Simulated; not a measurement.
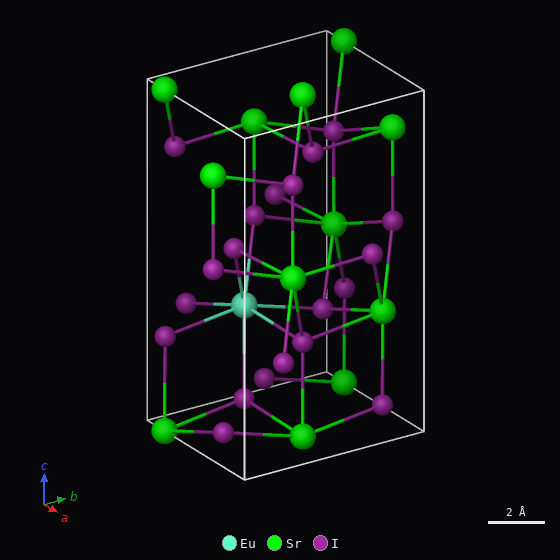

We look at a ball-and-stick model of the crystal slightly off an axis. The wireframe shows the supercell. The host is SrI₂, in a cell of 24 sites, and the cell carries a charge of +1.

### How does this supercell depart from the perfect host?

Europium on a strontium site (a substitutional impurity). It is bonded to seven I at about 3.3 to 3.5 Å.

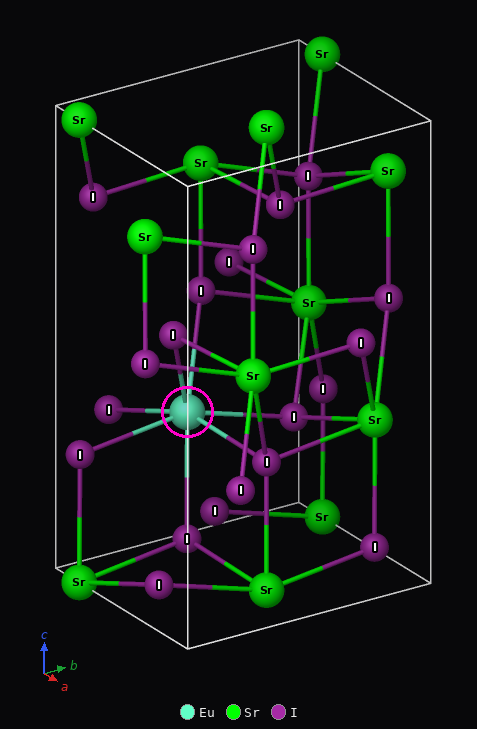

The same cell with a ring at the defect's site.

The atoms were relaxed in the host's cell with the program, DFT PBE+U, scalar-relativistic, plane waves, PAW.

Cost: the PBE+U relaxation behind this (24 atoms in its input) took 3.1 min of wall time on 8 threads of Arm Neoverse V2, with a peak memory of 7.6 GiB. The machine was shared, so the time is rough. The program was a development build.
